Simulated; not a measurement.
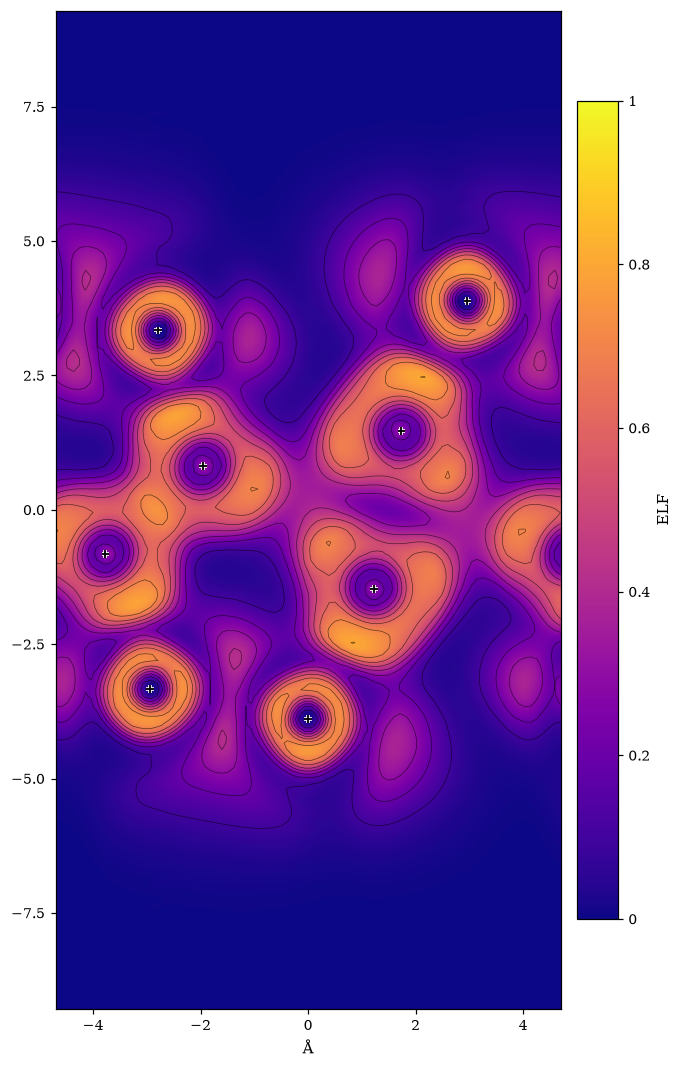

The electron localisation function on a plane through atoms (crosses mark nuclei in the plane).

Method: DFT PBEsol, scalar-relativistic, plane waves, PAW.

Candidates:
A. TaAs$_{2}$ (slab), a = 3.37 Å, b = 8.69 Å, c = 25.16 Å, α = 90.00°, β = 90.00°, γ = 90.00°. Not relaxed (largest force component 0.8 eV/Å).
B. CdHgTe$_{2}$ (slab), a = 4.60 Å, b = 4.60 Å, c = 27.17 Å, α = 90.00°, β = 90.00°, γ = 120.00°. 

Q: Which system is this?

A: Candidate A: TaAs$_{2}$ on the (100) plane of the calculation cell, a cut from vacuum to vacuum, which holds Ta and As. As–As (2.44 Å): the ELF peaks at about 0.75 between the atoms. Ta–As (2.65 Å): the ELF peaks at about 0.80 between the atoms.

Cost: of two timed runs behind this (PBEsol single point; inputs of 8 to 18 atoms), the shorter took 53 s of wall time and the longer 86 s, on 4 to 8 threads of Arm Neoverse V1 or Arm Neoverse V2. The hosts were shared, and the program was a development build.
